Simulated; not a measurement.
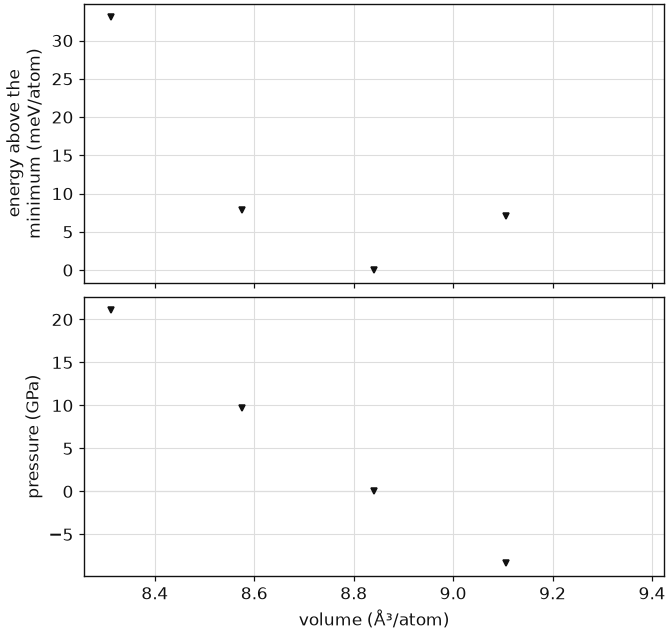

Plotted: energy above the minimum and pressure against volume for B₂Ru, space group Pmmn (No. 59).

Starting cell:
```xyz
6
Lattice="2.8523 0.0000 0.0000 0.0000 4.6230 0.0000 0.0000 0.0000 4.0230" Properties=species:S:1:pos:R:3 pbc="T T T"
B     0.0000    3.7155    1.4588
B     0.0000    0.9075    1.4588
B     1.4261    1.4040    2.5643
B     1.4261    3.2191    2.5643
Ru    0.0000    0.0000    3.4146
Ru    1.4261    2.3115    0.6085
```

Computed with an electronic-structure code: third-order Birch-Murnaghan fit to density functional energies at scaled volumes of the given relaxed cell, shape and atoms relaxed at each volume (as far as symmetry leaves them free); energies count from the fitted minimum; plane waves with PAW datasets, Γ-centred k mesh. Level: PBEsol, no spin polarisation.

```tsv
setting	value
wave cutoff	420 eV
k mesh	12×8×10
occupations	Gaussian
smearing width	0.1 eV
```

The point at volume 9.372 Å³/atom is left out of the plot. What does the calculation give there?

```csv
volume (Å³/atom),energy above the minimum (meV/atom),pressure (GPa)
9.372,26.9,-15.46
```

Run times: 5 of the runs behind this (inputs of 6 atoms) took 34 s to 2.4 min of wall time each (median 40 s), on 1 to 2 threads of Intel Xeon Platinum 8259CL (Skylake/Cascade Lake) or Intel Xeon Platinum 8375C (Ice Lake). The hosts were shared, so the times are rough. The program was a development build.
